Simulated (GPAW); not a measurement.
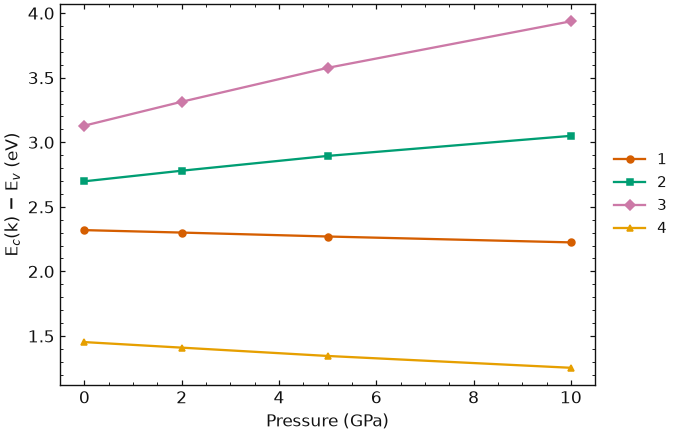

Lowest conduction level at each named k point, counted from the valence-band top at Γ. The curves are numbered.

System: zincblende AlP, space group F-43m, 2 atoms in the primitive cell. Cell and atoms are relaxed at each pressure; at 0 GPa, cubic a = 5.474 Å. GPAW; PBEsol, PAW data sets generated in the run's folder for this functional, no spin polarisation, no spin-orbit coupling, 8×8×8 k mesh, 600 eV cutoff, Fermi-Dirac smearing of 0.05 eV.

Which curve belongs to which k point: K, L, X and Γ?

Answer. 1 is K; 2 is L; 3 is Γ; 4 is X. X falls by 0.20 eV, K falls by 0.10 eV, L rises by 0.35 eV and Γ rises by 0.81 eV.

Which of these conduction levels is lowest, and does that change?

Answer. The lowest is the one at X, over the whole range, so among these points the gap stays indirect.

Later steps reuse the first step's grids. LDA, GGA and most meta-GGA functionals understate gaps.

Timing: 4 timed runs behind this (PBEsol cell relaxation; inputs of 2 atoms) took 28 to 42 s of wall time each, on one thread of Intel Xeon at 2.7 GHz. The hosts were shared with other jobs, which can slow a run.
